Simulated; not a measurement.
# Single-point calculation, with input and output: Ni$_{13}$Si$_{7}$ (part 2 of 2)

The same run, continued: Ni$_{13}$Si$_{7}$ (slab, 20 atoms in the cell); DFT, PBEsol, plane waves, PAW, no spin polarisation; cutoff 420 eV, 9×9×1 k-mesh, Gaussian smearing of 0.1 eV. The structure derives from an entry of the Crystallography Open Database.

Geometry of the input (Å; fractional positions):
```
3.8685  0.0000  0.0000
-1.9342  3.3502  0.0000
0.0000  0.0000  29.7510
Si 0.6667  0.3333  0.2583
Ni 0.3333  0.6667  0.2542
Ni 0.0000  0.0000  0.2888
Si 0.3333  0.6667  0.3343
Ni 0.6667  0.3333  0.3359
Ni 0.0000  0.0000  0.3745
Si 0.6667  0.3333  0.4184
Ni 0.3333  0.6667  0.4160
Ni 0.0000  0.0000  0.4582
Si 0.3333  0.6667  0.5000
Ni 0.6667  0.3333  0.5000
Ni 0.0000  0.0000  0.5418
Si 0.6667  0.3333  0.5816
Ni 0.3333  0.6667  0.5840
Ni 0.0000  0.0000  0.6255
Si 0.3333  0.6667  0.6657
Ni 0.6667  0.3333  0.6641
Ni 0.0000  0.0000  0.7112
Si 0.6667  0.3333  0.7417
Ni 0.3333  0.6667  0.7458
```

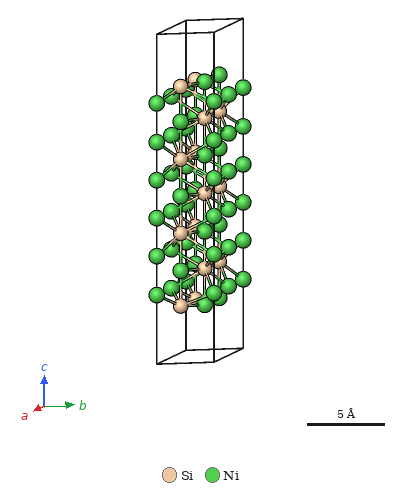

Figure 1. The structure (ball-and-stick view of the 2 × 1 repeat of the cell, with the vacuum cut short, seen slightly off an axis). An atom can appear more than once, as a periodic image.

Output, continued
```
  k-point 0: bands = ["-95.6888", "-95.6888", "-95.5971", "-95.5741", "-95.5741", "-95.5081", "-95.5081", "-95.3014", "-95.3014", "-95.2432", "-95.2382", "-95.2317", "-95.2311", "-56.2812", "-56.2812", "-56.2812", "-56.2812", "-56.2132", "-56.2132", "-56.2114", "-56.2114", "-56.1874", "-56.1874", "-56.1874", "-56.1874", "-56.0829", "-56.0829", "-56.0829", "-56.0829", "-56.0746", "-56.0518", "-56.0517", "-56.0425", "-56.0425", "-55.9558", "-55.9558", "-55.9558", "-55.9558", "-55.8154", "-55.8154", "-55.8152", "-55.8121", "-55.8121", "-55.7973", "-55.7973", "-55.7973", "-55.7973", "-55.7883", "-55.7513", "-55.7174", "-55.6753", "-55.6753", "-5.0421", "-4.7432", "-4.2047", "-3.3652", "-2.3120", "-1.2673", "-0.5939", "1.6594", "2.4906", "2.5228", "2.5228", "2.5805", "2.5805", "2.6963", "2.6963", "2.8966", "2.8966", "3.0786", "3.1756", "3.1756", "3.4459", "3.4672", "3.4672", "3.7244", "3.7244", "3.7458", "3.7877", "4.0916", "4.0916", "4.2418", "4.2418", "4.2927", "4.2927", "4.3253", "4.3253", "4.3824", "4.3824", "4.4100", "4.4100", "5.5645", "5.5921", "5.6080", "5.6080", "5.7125", "5.7125", "5.7911", "5.8959", "5.9077", "5.9599", "5.9599", "6.0781", "6.2021", "6.2021", "6.3042", "6.3042", "6.3079", "6.3298", "6.3298", "6.3480", "6.3480", "6.3481", "6.3481", "6.3831", "6.3831", "6.4332", "6.4332", "6.5195", "6.5195", "6.7245", "6.7245", "6.9757", "6.9757", "7.6659", "7.8398", "8.8578", "9.7823", "10.1947", "10.4365", "10.4890", "10.5236", "10.5236", "10.5606", "10.5791", "10.5791", "10.6120", "10.6120", "10.7685", "10.7685", "10.8511", "10.8526", "10.8755", "10.8755", "11.1109", "11.1109", "11.3721", "11.3721", "11.5125", "11.5125", "11.7785", "11.8421", "11.8421", "11.9700", "11.9700", "11.9964", "12.2365", "12.2365"]
  k-point 1: bands = ["-95.6887", "-95.6887", "-95.5971", "-95.5741", "-95.5741", "-95.5080", "-95.5080", "-95.3015", "-95.3015", "-95.2432", "-95.2382", "-95.2317", "-95.2311", "-56.2814", "-56.2814", "-56.2813", "-56.2813", "-56.2135", "-56.2135", "-56.2116", "-56.2115", "-56.1875", "-56.1875", "-56.1875", "-56.1875", "-56.0833", "-56.0833", "-56.0823", "-56.0823", "-56.0749", "-56.0522", "-56.0520", "-56.0432", "-56.0432", "-55.9558", "-55.9558", "-55.9553", "-55.9553", "-55.8157", "-55.8152", "-55.8146", "-55.8120", "-55.8118", "-55.7972", "-55.7972", "-55.7972", "-55.7972", "-55.7879", "-55.7512", "-55.7175", "-55.6751", "-55.6751", "-4.8811", "-4.5845", "-4.0504", "-3.2186", "-2.1790", "-1.1654", "-0.5534", "1.6478", "2.2011", "2.4629", "2.4905", "2.6049", "2.6585", "2.6769", "2.7701", "2.8364", "2.9653", "3.0326", "3.2054", "3.2409", "3.3084", "3.3341", "3.4624", "3.5286", "3.7094", "3.7841", "4.0478", "4.1309", "4.1373", "4.2715", "4.2811", "4.3015", "4.3231", "4.3305", "4.3488", "4.3664", "4.3813", "4.4002", "4.4180", "5.4993", "5.5367", "5.5589", "5.6430", "5.6524", "5.6568", "5.7488", "5.7575", "5.8823", "5.9116", "5.9304", "6.0980", "6.1084", "6.1285", "6.2134", "6.2193", "6.2247", "6.2396", "6.2920", "6.2967", "6.3205", "6.3382", "6.3619", "6.3696", "6.3878", "6.4370", "6.4426", "6.4875", "6.5353", "6.6547", "6.7238", "6.9035", "6.9595", "7.6312", "7.8455", "8.8103", "8.8561", "8.9724", "9.1678", "9.1698", "9.3876", "9.5501", "9.7624", "9.7821", "10.2151", "10.3504", "10.3785", "10.4704", "10.5990", "10.8769", "10.8855", "10.9835", "11.2715", "11.4957", "11.5012", "11.5730", "11.6563", "11.8775", "12.1054", "12.1579", "12.2189", "12.3044", "12.3389", "12.4338", "12.5694", "12.6181", "13.1885"]
  k-point 2: bands = ["-95.6887", "-95.6887", "-95.5970", "-95.5741", "-95.5740", "-95.5079", "-95.5079", "-95.3016", "-95.3016", "-95.2433", "-95.2383", "-95.2318", "-95.2311", "-56.2817", "-56.2817", "-56.2817", "-56.2817", "-56.2142", "-56.2142", "-56.2120", "-56.2119", "-56.1879", "-56.1878", "-56.1878", "-56.1877", "-56.0845", "-56.0845", "-56.0808", "-56.0808", "-56.0758", "-56.0529", "-56.0527", "-56.0451", "-56.0451", "-55.9557", "-55.9557", "-55.9540", "-55.9540", "-55.8165", "-55.8148", "-55.8133", "-55.8119", "-55.8110", "-55.7969", "-55.7969", "-55.7968", "-55.7967", "-55.7871", "-55.7510", "-55.7177", "-55.6745", "-55.6745", "-4.4074", "-4.1185", "-3.5981", "-2.7927", "-1.8033", "-0.9088", "-0.5000", "1.4831", "1.6842", "2.0711", "2.0800", "2.4065", "2.4741", "2.8423", "2.8803", "2.8824", "2.9811", "2.9830", "3.1596", "3.2147", "3.4163", "3.4241", "3.4599", "3.6118", "3.7009", "3.9551", "4.0750", "4.1209", "4.1548", "4.2706", "4.2982", "4.3867", "4.3925", "4.4113", "4.4413", "4.4416", "4.4610", "4.5169", "4.5627", "5.3563", "5.3751", "5.4264", "5.4851", "5.4931", "5.5315", "5.5803", "5.6245", "5.6939", "5.8562", "5.8729", "5.8965", "5.9453", "5.9482", "5.9564", "6.0150", "6.0836", "6.1070", "6.1580", "6.1714", "6.2699", "6.3049", "6.3120", "6.3922", "6.3966", "6.3968", "6.4345", "6.4353", "6.4997", "6.5426", "6.6656", "6.7261", "6.9024", "7.4050", "7.4920", "7.6248", "7.7487", "7.9241", "7.9680", "8.1594", "8.2721", "8.7556", "8.7729", "8.8907", "9.4706", "9.6521", "9.9503", "10.2609", "10.3006", "10.5756", "10.6611", "10.7678", "11.0519", "11.0734", "11.1953", "11.5511", "11.5543", "12.2311", "12.4792", "12.7361", "12.8378", "13.2465", "13.4178", "13.6191", "13.9480", "13.9539", "13.9699"]
  k-point 11: bands = ["-95.6885", "-95.6885", "-95.5969", "-95.5739", "-95.5739", "-95.5076", "-95.5076", "-95.3019", "-95.3019", "-95.2436", "-95.2384", "-95.2319", "-95.2312", "-56.2835", "-56.2835", "-56.2815", "-56.2815", "-56.2164", "-56.2164", "-56.2136", "-56.2116", "-56.1894", "-56.1893", "-56.1878", "-56.1877", "-56.0888", "-56.0888", "-56.0773", "-56.0734", "-56.0734", "-56.0547", "-56.0547", "-56.0519", "-56.0518", "-55.9569", "-55.9569", "-55.9496", "-55.9496", "-55.8173", "-55.8145", "-55.8129", "-55.8105", "-55.8077", "-55.7969", "-55.7969", "-55.7949", "-55.7948", "-55.7855", "-55.7507", "-55.7182", "-55.6731", "-55.6731", "-1.7379", "-1.7211", "-1.6070", "-1.4820", "-1.3458", "-0.9751", "-0.8852", "0.5533", "0.8595", "1.0374", "1.2439", "1.3209", "1.5776", "1.8918", "1.9517", "2.3175", "2.4102", "2.6625", "2.7129", "3.1657", "3.4599", "3.5796", "3.6428", "3.8275", "3.8541", "4.3954", "4.3989", "4.4550", "4.4837", "4.4884", "4.5120", "4.5683", "4.7910", "4.8057", "4.8248", "4.8485", "4.8780", "4.8945", "4.8966", "4.9472", "4.9527", "5.0445", "5.0628", "5.1551", "5.1671", "5.1833", "5.2478", "5.3210", "5.3498", "5.4382", "5.5299", "5.6526", "5.6627", "5.6716", "5.6947", "5.8085", "5.8722", "5.8749", "5.8806", "5.9669", "5.9933", "5.9968", "6.0213", "6.0453", "6.0890", "6.1761", "6.1829", "6.2679", "6.2756", "6.3199", "6.4155", "6.4389", "6.4655", "6.4959", "6.5087", "6.6009", "6.7414", "6.8771", "7.0787", "7.3202", "7.3457", "7.5744", "7.7541", "7.8202", "8.3980", "8.6085", "8.7044", "9.0535", "10.1292", "10.2716", "11.4190", "11.7284", "12.4445", "12.8959", "13.2533", "13.2930", "14.1661", "14.1864", "14.7624", "14.7638", "14.8082", "14.9879", "15.1194", "15.1234", "15.1607", "15.2099"]
```

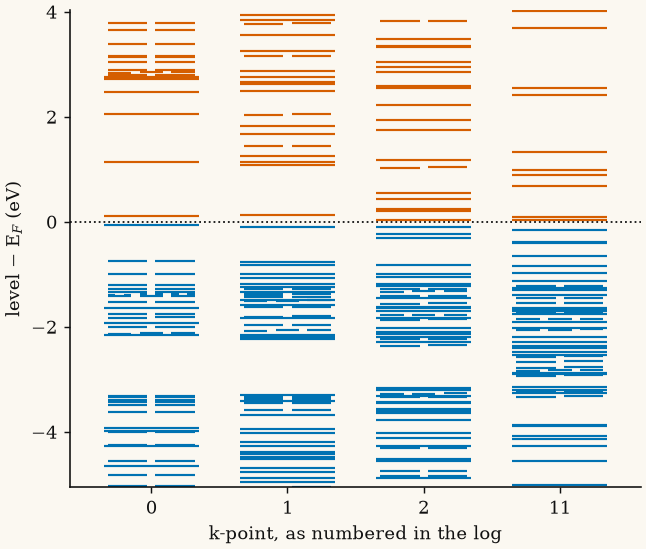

Figure 2. Kohn–Sham levels near the Fermi level (dotted) at the few k-points that the log prints; levels within 0.02 eV of each other stand side by side. The system is metallic on the full mesh.

Key numbers

```tsv
quantity	value
outcome	converged
electrons treated	262
free energy	−79823.8793 eV
Fermi energy	7.723 eV
gap on the k-point mesh	none (metallic)
largest force (length of the vector)	0.008 eV/Å
wall time	14 s (CPU time 53 s)
peak memory	1.6 GiB
```

Remarks

Settings noted for this run: accuracy set to medium; basis.ecutwfc removed. The run has no spin polarisation, so a magnetic state may lie lower.

Hardware: 4 threads of Intel Xeon 6975P-C (Granite Rapids). The host was shared with other jobs. The program was a development build.
